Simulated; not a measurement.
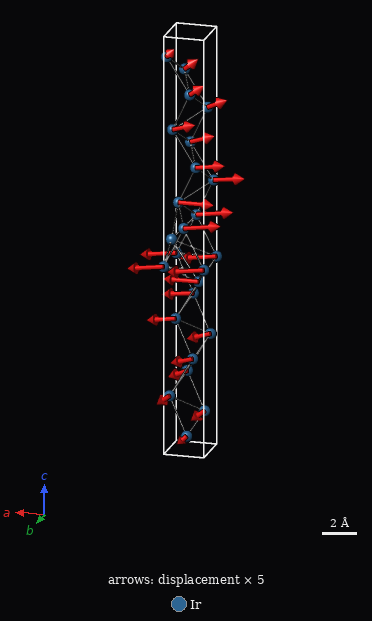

A relaxation of an interface cell of composition Ir. The starting structure is drawn; red arrows show the displacements (the part carried along by the change of the cell is left out), magnified 5 times.

A ball-and-stick model of the cell of the calculation, seen from a free direction.

Case: symmetric tilt boundary Sigma 11 (3 1 1), mirror on the next plane, shift [0.5, 0].

Computed with DFT PBEsol, scalar-relativistic, plane waves, PAW.

The input:
```yaml
crystal:
  lattice:
    - [2.7084020135, 0.0, 0.0]
    - [-1.3542010068, 4.4913766301, 0.0]
    - [0.0, 0.0, 25.7070629762]
  atoms:
    - { symbol: Ir, position: [0.1818181818, 0.3636363636, 0.0898032628] }
    - { symbol: Ir, position: [0.3636363636, 0.7272727273, 0.224575543] }
    - { symbol: Ir, position: [0.4545454545, 0.9090909091, 0.0448791693] }
    - { symbol: Ir, position: [0.0909090909, 0.1818181818, 0.2694996365] }
    - { symbol: Ir, position: [0.2727272727, 0.5454545455, 0.4042719168] }
    - { symbol: Ir, position: [0.6363636364, 0.2727272727, 0.1796514496] }
    - { symbol: Ir, position: [0.8181818182, 0.6363636364, 0.3144237299] }
    - { symbol: Ir, position: [0.9090909091, 0.8181818182, 0.1347273562] }
    - { symbol: Ir, position: [0.5454545455, 0.0909090909, 0.3593478233] }
    - { symbol: Ir, position: [0.0, 0.0, 0.4491960102] }
    - { symbol: Ir, position: [0.9772727273, 0.4545454545, 0.4970825139] }
    - { symbol: Ir, position: [0.6818181818, 0.3636363636, 0.904361765] }
    - { symbol: Ir, position: [0.8636363636, 0.7272727273, 0.7695894847] }
    - { symbol: Ir, position: [0.9545454545, 0.9090909091, 0.9492858584] }
    - { symbol: Ir, position: [0.5909090909, 0.1818181818, 0.7246653912] }
    - { symbol: Ir, position: [0.7727272727, 0.5454545455, 0.589893111] }
    - { symbol: Ir, position: [0.1363636364, 0.2727272727, 0.8145135781] }
    - { symbol: Ir, position: [0.3181818182, 0.6363636364, 0.6797412978] }
    - { symbol: Ir, position: [0.4090909091, 0.8181818182, 0.8594376715] }
    - { symbol: Ir, position: [0.0454545455, 0.0909090909, 0.6348172044] }
    - { symbol: Ir, position: [0.5, 0.0, 0.5449690175] }
basis:
  ecutwfc: 420
kpoints:
  mp_grid: { grid: [14, 14, 2] }
hamiltonian:
  xc: pbesol
scf:
  occupations: { method: gaussian, width: 0.1 }
output:
  forces: true
  stress: true
  eigenvalues: true
  populations: true
  write_density: true
  write_potential: true
  elf: true
  volumetric_format: npy
relax:
  adjacent_minimum: "off"
  f_tol: 0.02
  max_steps: 60
  cell: { fix: [a, b, alpha, beta, gamma], stress_tol: 0.1 }
```

Run as
```bash
dft run input.yaml --threads 4 --pin off --max-ram 11264MiB --backend cpu --events-out ev --progress --plain --runs-dir out
```

**Describe the change and its energy.**

The energy falls by 1.080 eV per cell of the calculation in 7 accepted moves (9 points after the start). Largest force component: 2.4 eV/Å at the start, 0.011 eV/Å at the end. The pressure goes from −3.95 to −2.24 GPa. The line search rejected the trial step at point 4 of the run, counted from 0. The SCF was repeated once at an unchanged geometry on a basis and grid sized afresh for the cell, which shifted the energy by 2.0 meV per cell of the calculation at most. The largest moves relative to the cell, 0.51 Å, are those of Ir10 and Ir21. Ir21 goes roughly along −a. The volume changes by −1.4 %, with a unchanged at 2.708 Å, b unchanged at 4.691 Å, c 25.707 → 25.342 Å (−1.4 %). Near-neighbour distances that change, for instance: Ir10–Ir21 2.810 → 3.491 Å, Ir3–Ir14 2.806 → 2.449 Å, Ir11–Ir16 3.160 → 2.842 Å, Ir10–Ir11 3.132 → 2.850 Å. Cost: 16 min on 4 threads of AMD EPYC 9R45 96-Core Processor (Zen 5), on a shared host, peak memory 5.3 GiB.
